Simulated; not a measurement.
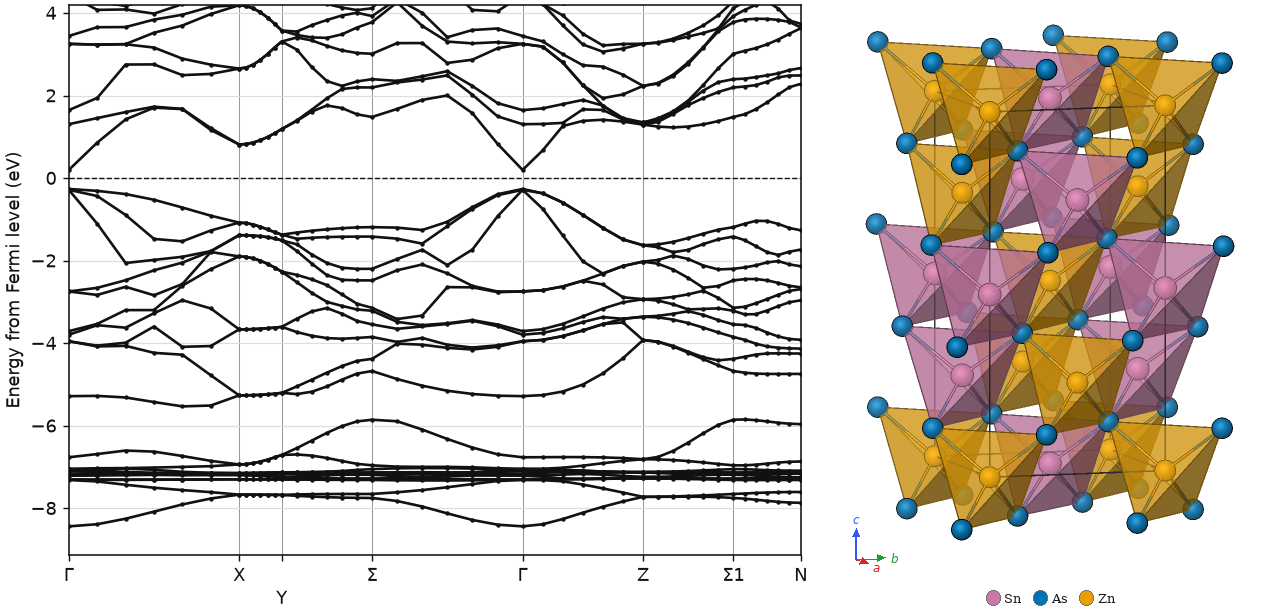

Band structure, beside the structure. Energies are counted from the Fermi level. The path runs straight from each named point to the next. The path has few k points, so lines between them are rough.

Calculation on chalcopyrite-type ZnSnAs2, space group I-42d, 8 atoms in the primitive cell; a = 5.851 Å, c = 11.702 Å (tetragonal axes).

Method: r2SCAN, all-electron LAPW, no spin polarisation, no spin-orbit coupling, 7×7×7 k mesh.

Q: Is there a gap? Give its size, its kind and where the band edges lie.

A: The material is gapped. The gap along this path is 0.46 eV and direct: both edges lie at Γ.

Q: What are the direct gaps at Γ, X and Σ?

A: The direct gaps are 0.46 eV at Γ, 1.89 eV at X and 2.67 eV at Σ.

Q: How much do the top valence band and the lowest conduction band disperse along the path?

A: The top valence band spans 1.4 eV and the lowest conduction band 2.1 eV.

Spin-orbit coupling is left out, which matters for Sn and As. LDA, GGA and most meta-GGA functionals understate gaps. In reduced coordinates of the cell that was run, X is (0, 0, 0.5), Y is (−0.125, 0.125, 0.5), Σ is (−0.312, 0.312, 0.312), Z is (0.5, 0.5, −0.5), Σ1 is (0.312, 0.688, −0.312) and N is (0, 0.5, 0).

Cost: the r2SCAN band structure behind this (8 atoms in its input) took 2.9 min of wall time on 4 threads of Arm Neoverse V2, with a peak memory of 1.9 GiB. Launch command: `dft run input.yaml --threads 4 --pin off --max-ram 12288MiB --backend cpu --events-out ev --progress --plain --runs-dir out`. The host was shared, so the time is rough. The program was a development build.
